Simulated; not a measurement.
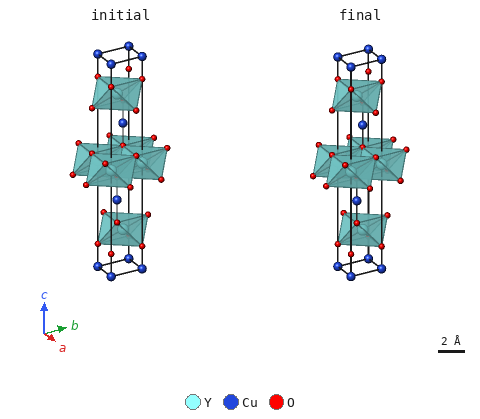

The structure of crystalline YCuO$_{2}$ (set up in R-3m) before (left) and after (right) a relaxation, at one scale.

Style: polyhedral. Shown: the conventional cell (3 times the calculation's cell), slightly off an axis. Lengths and directions refer to the drawn axes.

Case: relaxed again under DFT PBEsol, scalar-relativistic, plane waves, PAW.

These are results of DFT PBEsol, scalar-relativistic, plane waves, PAW, not measurements. Set-up: plane-wave cutoff 420 eV; k-point mesh 9 × 9 × 9; occupations gaussian; smearing width 0.02 eV; no spin polarisation; cell and atoms relaxed; force threshold 0.005 eV/Å; at most 50 steps.

**Describe what moved and what it gained.**

Over 5 accepted moves (7 points after the start) the energy falls by 8.7 meV per atom. Largest force component: 0.12 eV/Å at the start, under 0.0001 eV/Å at the end. Pressure: −4.59 GPa at the start and 0.00 GPa at the end. At 2 points the geometry stayed and the basis and grid were re-selected for the new cell (energy shift of 1.2 meV per atom at most each time). No atom moves by more than 0.005 Å relative to the cell. The drawn cell changes as follows: a = b 3.555 → 3.514 Å (−1.1 %), c 17.124 → 16.886 Å (−1.4 %); the volume changes by −3.6 %. Near-neighbour distances that change, for instance: Y–Y 3.555 → 3.514 Å, Cu–O 1.827 → 1.800 Å, O–Y 2.295 → 2.268 Å. The space group stays R-3m (No. 166).

Timing: the PBEsol cell relaxation behind this (4 atoms in its input) took 71 s on one thread (processor not recorded). The program was a development build.
